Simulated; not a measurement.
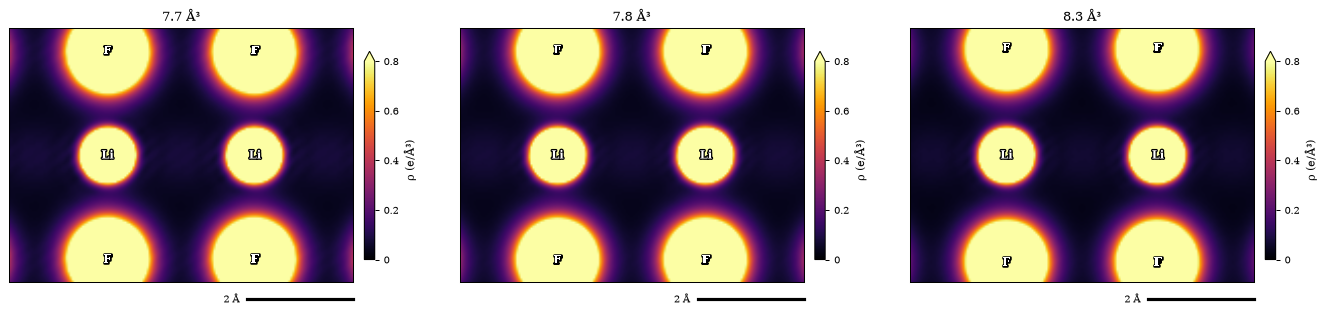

LiF. The valence electron density of cells scaled evenly to different volumes (given per atom above each panel), on the (011̄) plane of each (indices in the axes of the cell below), at one length scale and on one colour scale.

All numbers below come from Kohn-Sham DFT of a periodic cell, HSE06, built-in PAW.

The density is the valence pseudo-density of a PAW calculation; it isn't the true density close to the nuclei.

The largest cell:

```cif
data_structure
_symmetry_space_group_name_H-M 'P 1'
_symmetry_Int_Tables_number 1
_cell_length_a 2.9041
_cell_length_b 2.9041
_cell_length_c 2.9041
_cell_angle_alpha 60.000
_cell_angle_beta 60.000
_cell_angle_gamma 60.000
_cell_volume 17.32
loop_
_atom_site_label
_atom_site_type_symbol
_atom_site_fract_x
_atom_site_fract_y
_atom_site_fract_z
_atom_site_occupancy
F1 F 0.50000 0.50000 0.50000 1
Li1 Li 0.00000 0.00000 0.00000 1
```

| volume (Å³/atom) | Li–F contact in the plane (Å) | ρ at its midpoint (e/Å³) | pressure (GPa) | gap on the mesh (eV) | 
| --- | --- | --- | --- | --- |
| 7.68 | 1.973 | 0.293 | 4.0 | 12.01 | 
| 7.84 | 1.987 | 0.282 | 2.2 | 11.80 | 
| 8.17 | 2.014 | ? | ? | ? | 
| 8.33 | 2.027 | 0.255 | −2.2 | 11.21 | 
| 8.66 | 2.054 | 0.239 | −4.5 | 10.86 | 

Question: Estimate the missing row, and compare with the calculation.

Answer: Over the known rows ln ρ falls by 2.51 per Å of Li–F distance (a least-squares line), which gives 0.264 e/Å³ at 2.014 Å; the calculation gives 0.264 e/Å³. For the pressure, a straight line in volume between the neighbouring rows gives −0.8 GPa; the calculation gives −0.9. For the gap on the mesh, a straight line in volume between the neighbouring rows gives 11.40 eV; the calculation gives 11.40.

Cost: 5 timed runs behind this (HSE06 single point; inputs of 2 atoms) needed 7.6 to 16 s of wall time each (median 11 s), on one NVIDIA H100 GPU, with 2 threads of AMD EPYC 7R13 (Zen 3). The hosts were shared, and the program was a development build.
